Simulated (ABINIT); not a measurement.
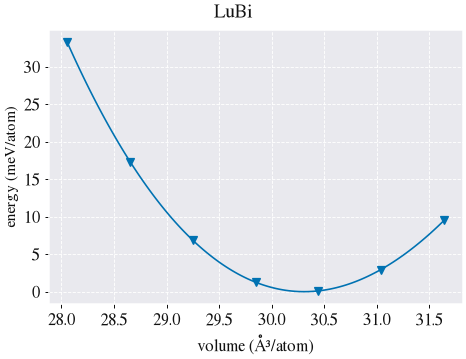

The plot gives the computed energy against volume for LuBi, space group Fm-3m (No. 225).

The given structure:
```
Bi Lu
1.0
     0.00000    3.10197    3.10197
     3.10197    0.00000    3.10197
     3.10197    3.10197    0.00000
Bi Lu
1 1
Direct
  0.00000 0.00000 0.00000
  0.50000 0.50000 0.50000
```

How it was computed, with ABINIT 10.8.3: plane-wave DFT, no spin polarisation; energies at scaled volumes of the given cell, shape and fractions fixed, counted from the fit's minimum, third-order Birch-Murnaghan fit. Level: PBE.

k mesh 8×8×8; occupations Fermi–Dirac; smearing width 0.05 eV; potentials JTH PAW PBE v2.0; wave cutoff 625.9 eV; program settings ecut fine grid 1224.51 eV.

This calculation gives: equilibrium volume 30.31 Å³/atom and bulk modulus 56.0 GPa.

Now Lu is replaced by Sc on all its sites, which gives ScBi in the same structure. The second calculation uses wave cutoff 598.6505 eV. What happens?

The equilibrium volume falls from 30.31 to 27.43 Å³/atom (−10 %) and the bulk modulus rises from 56.0 to 58.2 GPa (+3.9 %).

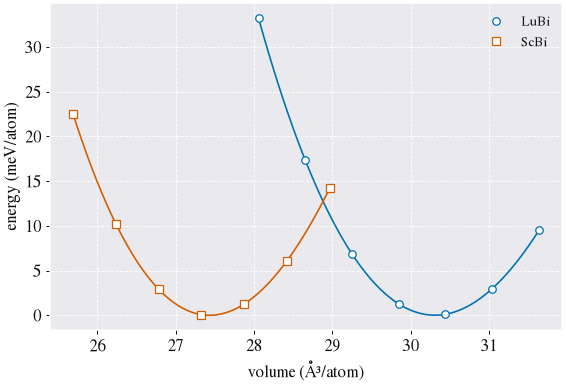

The two results together.

For both, limits of the calculation: pressures at fixed basis lie under the slope of the energies; spin-orbit coupling left out, heavy elements.

V0 and the bulk modulus come from third-order Birch–Murnaghan fits.

Run times: of two timed runs behind this (PBE equation of state; inputs of 2 atoms), the shorter took 3.2 min of wall time and the longer 8.1 min, on one thread of Arm Neoverse V2. Launch command: `abinit run.abi > log 2>&1`. The hosts were shared with other jobs, which can slow a run.
